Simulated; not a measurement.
Input file:

```
crystal:
  lattice:
    - [1.8982987664, 1.0959833038, 6.3009302872]
    - [-1.8982987664, 1.0959833038, 6.3009302872]
    - [0.0, -2.1919666076, 6.3009302872]
  atoms:
    - { symbol: "Y", position: [0.7415292593, 0.7415292593, 0.7415292593] }
    - { symbol: "Y", position: [0.2584707407, 0.2584707407, 0.2584707407] }
    - { symbol: O, position: [0.621262132, 0.621262132, 0.621262132] }
    - { symbol: O, position: [0.378737868, 0.378737868, 0.378737868] }
    - { symbol: F, position: [0.1304545222, 0.1304545222, 0.1304545222] }
    - { symbol: F, position: [0.8695454778, 0.8695454778, 0.8695454778] }
kpoints:
  mp_grid: { grid: [8, 8, 8] }
  band_path:
    path:
      - [0.0, 0.0, 0.0]
      - [0.5, 0.5, 0.5]
      - [0.8131632697, 0.1868367303, 0.5]
      - [0.5, -0.1868367303, 0.1868367303]
      - [0.5, 0.0, 0.0]
      - [0.3434183651, -0.3434183651, 0.0]
      - [0.6565816349, 0.0, 0.3434183651]
      - [0.5, 0.0, 0.5]
      - [-0.041667, 0.286458, -0.375]
      - [-0.010417, 0.328125, -0.34375]
      - [0.5, -0.1681530573, 0.1681530573]
    npoints: 1
hamiltonian:
  xc: pbe
scf:
  occupations: { method: fixed }
  n_extra_bands: 10
magnetization:
  noncollinear: true
  spin_orbit: true
output:
  forces: true
  stress: true
  eigenvalues: true
  write_density: true
  write_potential: true
  elf: true
  volumetric_format: npy
```

Command:

```sh
dft run input.yaml --threads 4 --pin off --max-ram 6451MiB --backend cpu --events-out ev --progress --plain --runs-dir out
```

Below, planes, directions and counts refer to the conventional cell (a = 3.80 Å, b = 3.80 Å, c = 18.90 Å, α = 90.00°, β = 90.00°, γ = 120.00°).

Space group R-3m; a cell that goes back to a database of computed crystals (as listed there, or changed since), not necessarily the ambient phase; started from the database structure prototype, which need not be the ambient phase; computed pressure about 3 GPa in this cell.

Theory: DFT, PBE with spin-orbit coupling, plane waves, PAW.

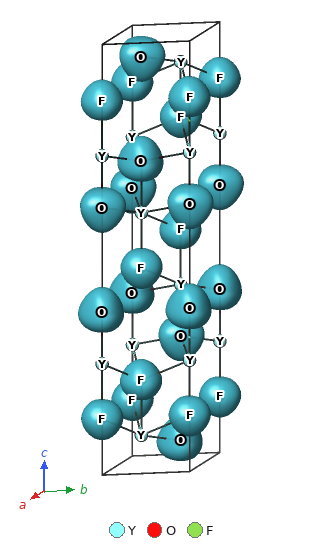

YOF. Isosurface of the ELF at 0.6 (cyan), seen slightly off an axis. Core shells and regions of very low density are left out. Sticks mark near contacts.

**Where are the electrons localised?**

At this value the surface marks out six regions wrapped around F (the valence shell of each) and six regions wrapped around O (the valence shell of each), counted in one cell of 18 atoms. Regions shared between cells count once. Along the contacts the grid gives the following. Y–O (2.26 Å): the ELF peaks at about 0.85 in the valence shell of O, 0.6 Å from its nucleus, and drops to about 0.15 between the two atoms; a closed-shell, largely ionic contact. Y–F (2.42 Å): the ELF is about 0.05 at the midpoint (an ionic contact with no shared pair).

**Metal or insulator at this level of theory?**

It is gapped, with a Kohn–Sham gap of 5.0 eV at the computed k-points (the band edges may lie off the mesh, which would make the gap smaller).

Cost: the run behind this (6 atoms in its input) took 27 s (wall time) on 4 threads of Arm Neoverse V2, with a peak memory of 0.86 GiB. The host was shared with other jobs. The program was a development build.
